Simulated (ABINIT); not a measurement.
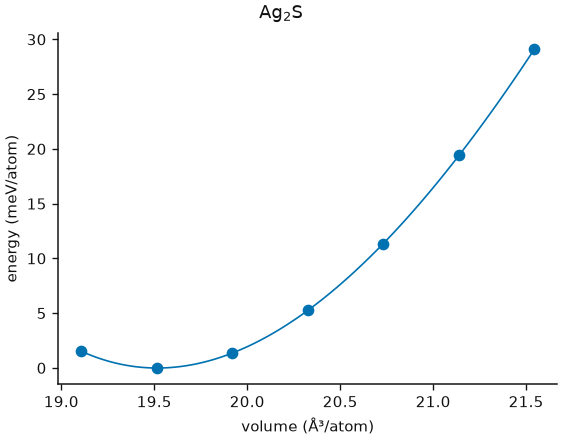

The figure shows the energy against volume for Ag₂S, space group Fm-3m (No. 225).

Cell as given: a = 4.418 Å, b = 4.418 Å, c = 4.418 Å, α = 60.00°, β = 60.00°, γ = 60.00°; 3 atoms.

Method: plane-wave DFT, no spin polarisation; energies at scaled volumes of the given cell, shape and fractions fixed, counted from the fit's minimum, third-order Birch-Murnaghan fit (ABINIT 10.8.3). Level: revPBE with D3.

```
         setting                      value
          k mesh                      7×7×7
     occupations                Fermi–Dirac
  smearing width                    0.05 eV
      potentials           JTH PAW PBE v2.0
     wave cutoff                   544.2 eV
program settings  ecut fine grid 1088.46 eV
```

This calculation gives: equilibrium volume 19.52 Å³/atom and bulk modulus 54.8 GPa.

Now the level changes from revPBE with D3 to PBE with D3. How do these quantities change?

The equilibrium volume falls from 19.52 to 19.31 Å³/atom (−1.1 %) and the bulk modulus rises from 54.8 to 67.9 GPa (+24 %).

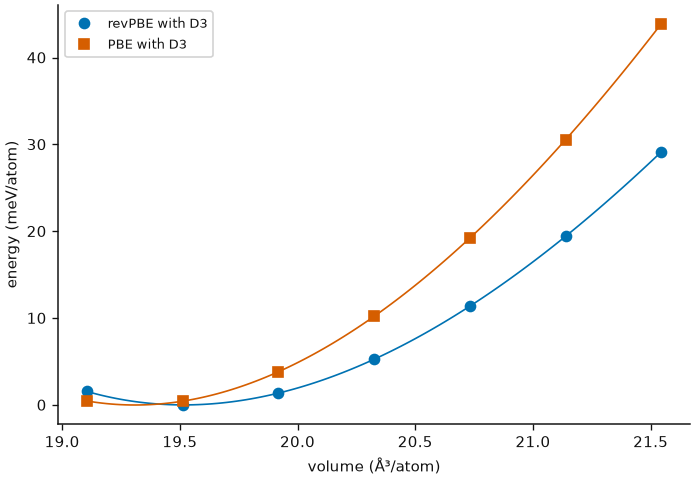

The two results together.

For both, limits of the calculation: pressures at fixed basis lie under the slope of the energies.

V0 and the bulk modulus come from third-order Birch–Murnaghan fits.

Wall time of the runs with 3 atoms in the input: PBE+D3 equation of state, 2.4 min on one thread of Arm Neoverse V2; revPBE+D3 equation of state, 2.8 min on one thread of Arm Neoverse V1. Launch command: `abinit run.abi > log 2>&1`. The times give a sense of scale, and aren't a controlled comparison. The hosts were shared with other jobs.
